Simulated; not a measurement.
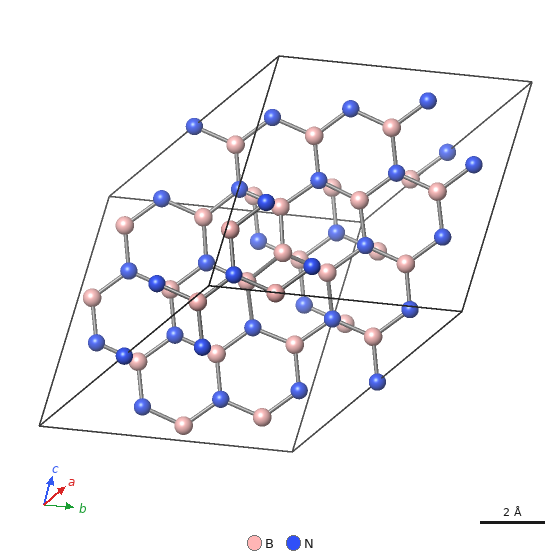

The figure gives a ball-and-stick picture of the atoms, viewed from a general direction. The parallelepiped is the supercell. The host is BN, in a cell of 48 sites, and the cell carries a charge of -2.

Name the defect and give its surroundings.

Answer. Boron on a nitrogen site (an antisite). It is bonded to three B in a trigonal pyramidal arrangement at about 1.6 Å.

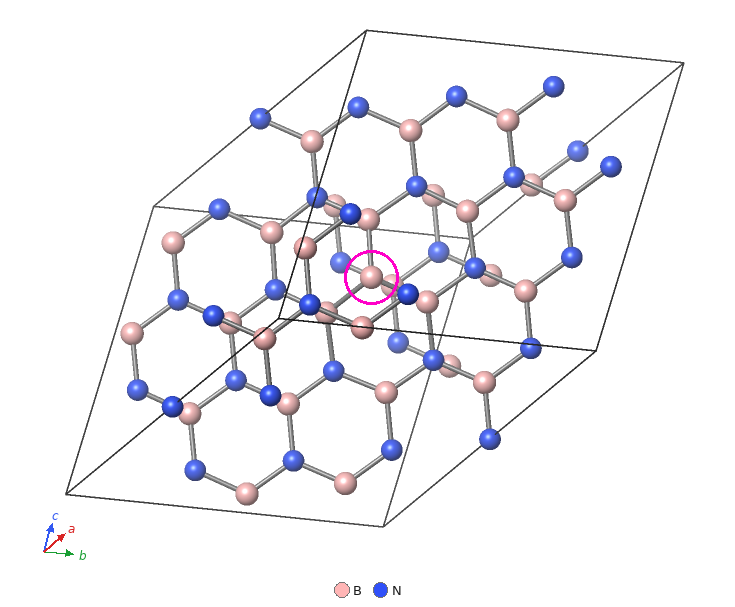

The same cell with a ring at the defect's site.

The atoms were relaxed in the host's cell with DFT PBE+D3(BJ), scalar-relativistic, plane waves, PAW.

Run time: a run of the PBE+D3(BJ) relaxation behind this took 57 s (wall time) on 4 threads of Arm Neoverse V1. Shared machine; development build.
